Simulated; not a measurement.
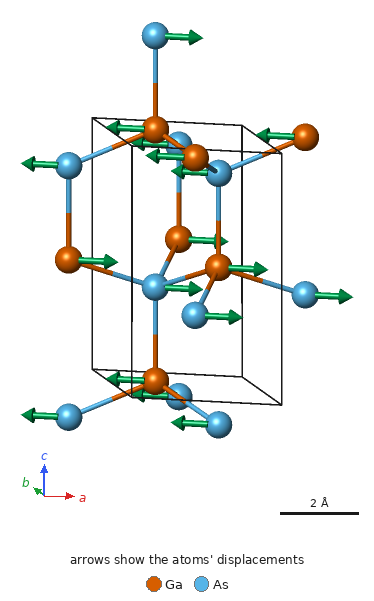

The lowest optical mode of solid GaAs, space group P6₃mc (No. 186), at the zone centre. The green arrows are the displacements of the atoms (eigenvector over the root of the mass), of arbitrary overall length and sign. Style: ball-and-stick. Shown: the cell of the calculation, slightly off an axis.

Level of theory: DFT PBEsol, scalar-relativistic, plane waves, PAW. (plane-wave cutoff 420 eV; k-point mesh 12 × 12 × 6; occupations fixed; no spin polarisation)

Frequencies are those without the non-analytic (LO–TO) term.

Question: Is this crystal at a minimum with respect to the drawn distortion?

Answer: Yes: this softest mode has a real frequency, and so have all others here. That speaks for this wave vector alone: the rest of the zone isn't judged here. This is the E₂ mode (doubly degenerate; one member of the set is drawn) at 54 cm⁻¹, the lowest optical level, Raman-active by symmetry. All motion is along a; atoms of one kind move against one another, with no net shift of any sublattice; it mainly bends the As–Ga bonds; the kinetic energy is shared as Ga 50 %, As 50 %.

Time and hardware: the PBEsol phonon run behind this took 7.3 min (wall time) on one thread of AMD EPYC 9R45 (Zen 5), with a peak memory of 2.7 GiB. Launch command: `dft run input.yaml --threads 1 --pin off --max-ram 3072MiB --backend cpu --events-out ev --progress --plain --runs-dir out`. The host was shared, and the program was a development build.
